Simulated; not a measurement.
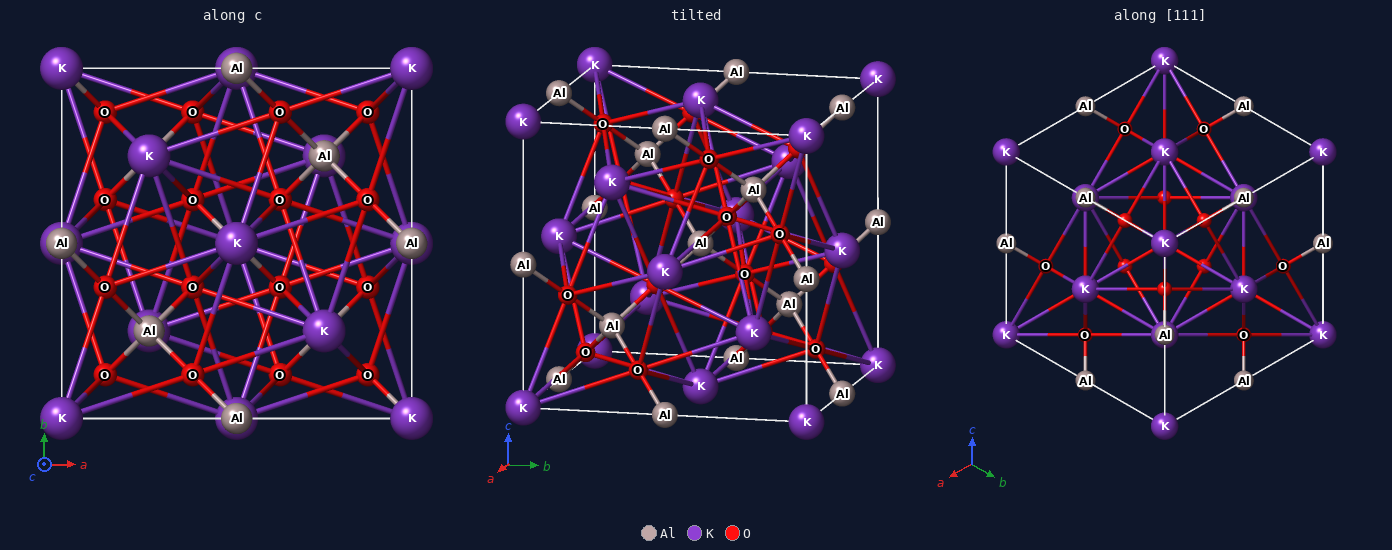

The image is a ball-and-stick drawing of a crystal, viewed along the c axis, slightly off an axis and along [111]. The frame is the conventional unit cell; atoms at its boundary are shown with their periodic copies.

Pairs joined by sticks: Al–O up to 2.15 Å, K–O up to 3.50 Å (cut-off distances).

The composition is KAlO₂.

**Give the coordination environment of Al.**

Four O in a tetrahedral arrangement.

**What is the coordination of O?**

Each O has six K and two Al in a distorted cubic arrangement.

**What is the topology of the bonding, in broad terms?**

The bonds build a three-dimensional framework.

The model is a measured structure from the Crystallography Open Database, scaled to 102.0 % of the listed volume; its atoms and cell weren't optimised. It was the input of a calculation with the program.

At this level of theory the cell isn't at rest (compressed, at 7 GPa), so its distances can differ from those at equilibrium, the more so the softer the solid.

Time and hardware: the run behind this (8 atoms in its input) took 46 s of wall time on one thread (processor not recorded). The program was a development build.
